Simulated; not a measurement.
LiCoO2: several calculations on one system

### Relaxation

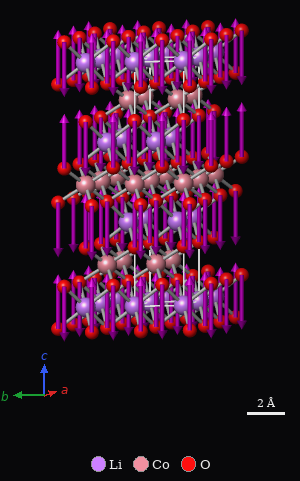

This is a relaxation of a crystal of LiCoO₂ (set up in R-3m). The starting structure is drawn; purple arrows show the displacements (the part carried along by the change of the cell is left out), magnified 200 times.

A ball-and-stick model of the conventional cell (3 times the calculation's cell), repeated 2 × 2 × 1 with one cell outlined, seen from a free direction. Lengths and directions refer to the drawn axes.

Case: volume × 0.91, shape and atoms relaxed.

Theory: DFT PBE+U, scalar-relativistic, plane waves, PAW. (plane-wave cutoff 420 eV; k-point mesh 12 × 12 × 12; occupations gaussian; smearing width 0.02 eV; U Co 3.32 eV; no spin polarisation; cell relaxed at fixed volume; force threshold 0.01 eV/Å; at most 30 steps)

Question: Atoms of which element are displaced furthest, and by how much?

Answer: Oxygen: up to 0.015 Å, against 0.000 Å for lithium.

Question: What did the optimiser do to the structure, and how much energy did it gain?

Answer: The largest moves relative to the cell, 0.015 Å, are those of O atoms. Li and Co stay in place. The drawn cell changes at constant volume: a = b 2.767 → 2.775 Å (+0.3 %), c 13.555 → 13.481 Å (−0.5 %). Near-neighbour distances that change, for instance: Li–O 2.023 → 2.014 Å, Co–O 1.894 → 1.903 Å. The space group stays R-3m (No. 166). Over 3 accepted moves (4 points after the start) the energy falls by 1.5 meV per atom. Largest force component: 0.34 eV/Å at the start, 0.0017 eV/Å at the end. Pressure: 18.50 GPa at the start and 16.52 GPa at the end. At 1 point the geometry stayed and the basis and grid were re-selected for the new cell (energy shift of less than 0.05 meV per atom at most each time).

### Relaxation

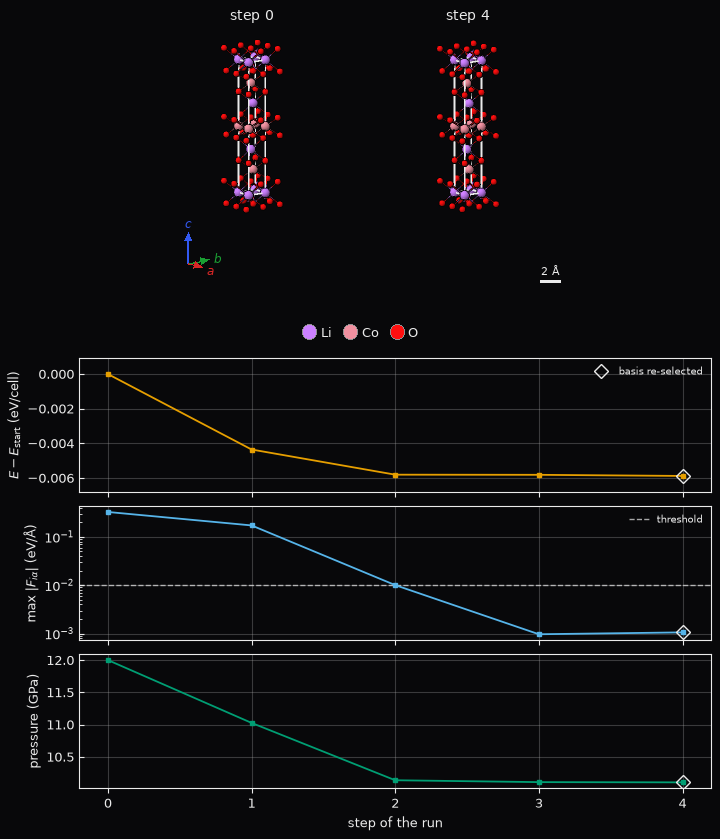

First and last geometry of a relaxation of a crystal of LiCoO2 (set up in R-3m), with the history of the run. Style: ball-and-stick. Shown: the conventional cell (3 times the calculation's cell), slightly off an axis. Lengths and directions refer to the drawn axes.

Case: volume × 0.94, shape and atoms relaxed.

Theory: DFT PBE+U, scalar-relativistic, plane waves, PAW.

Input file:
```yaml
crystal:
  lattice:
    - [1.395191519, 0.8055141991, 4.5909895005]
    - [-1.395191519, 0.8055141991, 4.5909895005]
    - [0.0, -1.6110283981, 4.5909895005]
  atoms:
    - { symbol: Li, position: [0.0, 0.0, 0.0] }
    - { symbol: Co, position: [0.5, 0.5, 0.5] }
    - { symbol: O, position: [0.2406065962, 0.2406065962, 0.2406065962] }
    - { symbol: O, position: [0.7593934038, 0.7593934038, 0.7593934038] }
basis:
  ecutwfc: 420
kpoints:
  mp_grid: { grid: [12, 12, 12] }
hamiltonian:
  xc: pbe
  hubbard: { sites: [{ species: Co, l: d, u_eff: 3.32 }] }
scf:
  occupations: { method: gaussian, width: 0.02 }
output:
  forces: true
  stress: true
  eigenvalues: true
  write_density: true
  write_potential: true
  elf: true
  volumetric_format: npy
relax:
  adjacent_minimum: "off"
  f_tol: 0.01
  max_steps: 30
  cell: { stress_tol: 0.1, fix: [volume] }
```

Launched with:
```bash
dft run input.yaml --threads 1 --pin off --max-ram 2560MiB --backend cpu --events-out ev --progress --plain --runs-dir out
```

### What do the curves and the structures tell?

It converged. The energy falls by 5.9 meV per cell of the calculation in 3 accepted moves (4 points after the start). The largest force component goes from 0.33 to 0.0011 eV/Å. The pressure goes from 12.00 to 10.10 GPa. The SCF was repeated once at an unchanged geometry on a basis and grid sized afresh for the cell, which shifted the energy by 0.1 meV per cell of the calculation at most. The largest moves relative to the cell, 0.016 Å, are those of O3 and O4. O4 goes along −c. Co and Li stay in place. The drawn cell changes at constant volume: a = b 2.790 → 2.798 Å (+0.3 %), c 13.773 → 13.702 Å (−0.5 %). Near-neighbour distances that change, for instance: Li1–O3 2.056 → 2.045 Å, Co2–O3 1.906 → 1.915 Å. The space group stays R-3m (No. 166).

### A change

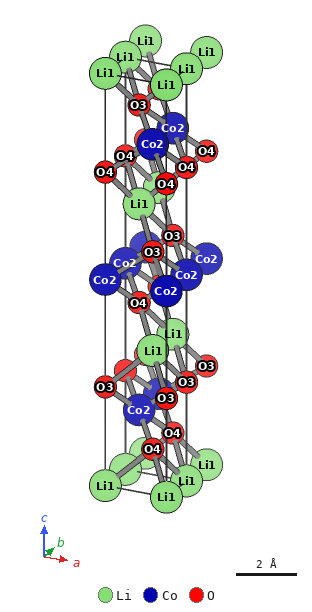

The starting point is solid LiCoO₂ (set up in R-3m). Style: ball-and-stick. Shown: the conventional cell (3 times the calculation's cell), repeated 1 × 2 × 1 with one cell outlined, slightly off an axis. Lengths and directions refer to the drawn axes.

These are results of DFT PBE+U, scalar-relativistic, plane waves, PAW, not measurements. Set-up: plane-wave cutoff 420 eV; k-point mesh 12 × 12 × 12; occupations gaussian; smearing width 0.02 eV; U Co 3.32 eV; no spin polarisation.

Now this is done to it. The volume is changed by −6.0 %. The cell's shape and the atoms are relaxed at that volume.

Input file:

The input is the one shown above.

### Predict the response.

It costs 14.8 meV per atom. Pressure: 0.0 GPa before, 10.1 GPa after. The drawn cell changes as follows: a = b 2.841 → 2.798 Å (−1.5 %), c 14.136 → 13.702 Å (−3.1 %); the volume changes by −6.0 %. The largest moves relative to the cell, 0.030 Å, are those of O3 and O4. O4 goes along −c. Li and Co stay in place. Some distances before and after: Li–O 2.109 → 2.045 Å, Co–O 1.937 → 1.915 Å. The space group stays R-3m (No. 166).

The changed structure in the same view:

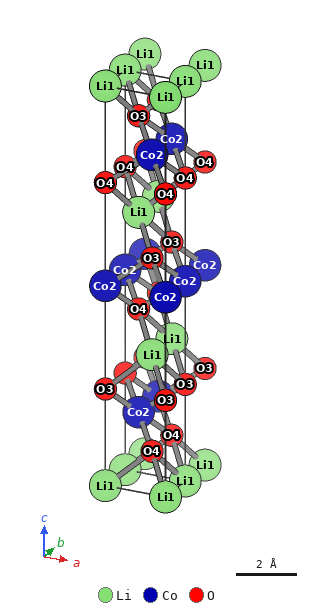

Wall-clock times with 4 atoms in the input: PBE+U fixed-volume relaxation (2 runs), 49 to 54 s each; PBE+U single point, 57 s. They ran on one thread of Intel Xeon Platinum 8375C (Ice Lake). This isn't a like-for-like benchmark. The hosts were shared with other jobs. The program was a development build.
